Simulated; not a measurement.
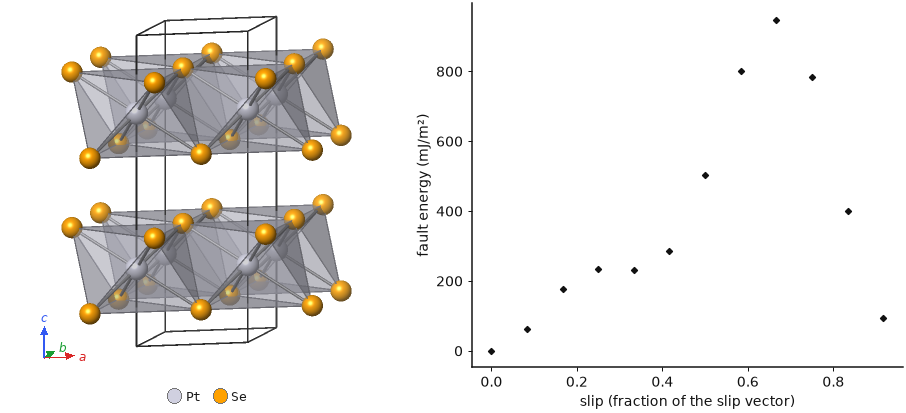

Figure. Fault energy against slip for PtSe₂, space group P-3m1 (No. 164). The cell is drawn beside the plot.

The highest fault energy among the points, a lower bound to the barrier to rigid slip along this vector, is 948 mJ/m² at slip 0.667; a local minimum of 232 mJ/m² at slip 0.333 lies on this line, which needn't make it a metastable fault. The spacing at cut is 2.53 Å.

Computed with an electronic-structure code: rigid slide of a crystal across a plane by tilting cell vector c, one fault a cell, unrelaxed, by plane-wave density functional theory with PAW datasets, free energies less that of the undisturbed cell; scalar-relativistic. Level: PBE with D3(BJ), no spin polarisation.

```tsv
setting	value
wave cutoff	420 eV
k mesh	14×14×5
occupations	Gaussian
smearing width	0.15 eV
k shift	(0, 0, 0) (mesh steps)
start	as given
height of the cut	0 (fraction of cell vector c)
slip vector	(1, 1) (multiples of cell vectors a and b)
```

Structure:
```yaml
crystal:
  lattice:
    - [-3.72400, 0.00000, 0.00000]
    - [-1.86200, -3.22508, 0.00000]
    - [0.00000, 0.00000, 10.12400]
  atoms:
    - { symbol: Pt, position: [0.00000, 0.00000, 0.75000] }
    - { symbol: Pt, position: [0.00000, 0.00000, 0.25000] }
    - { symbol: Se, position: [0.33333, 0.33333, 0.87500] }
    - { symbol: Se, position: [0.33333, 0.33333, 0.37500] }
    - { symbol: Se, position: [0.66667, 0.66667, 0.12500] }
    - { symbol: Se, position: [0.66667, 0.66667, 0.62500] }
```

Keep in mind: reference crystal is not relaxed.

Run times: 12 of the runs behind this (PBE+D3(BJ) single point; inputs of 6 atoms) took 14 to 38 s of wall time each (median 28 s), on 2 threads of Intel Xeon Platinum 8488C (Sapphire Rapids). Launch command: `dft run input.yaml --threads 2 --pin off --max-ram 5120MiB --backend cpu --events-out ev --progress --plain --runs-dir out`. The hosts were shared with other jobs. The program was a development build.
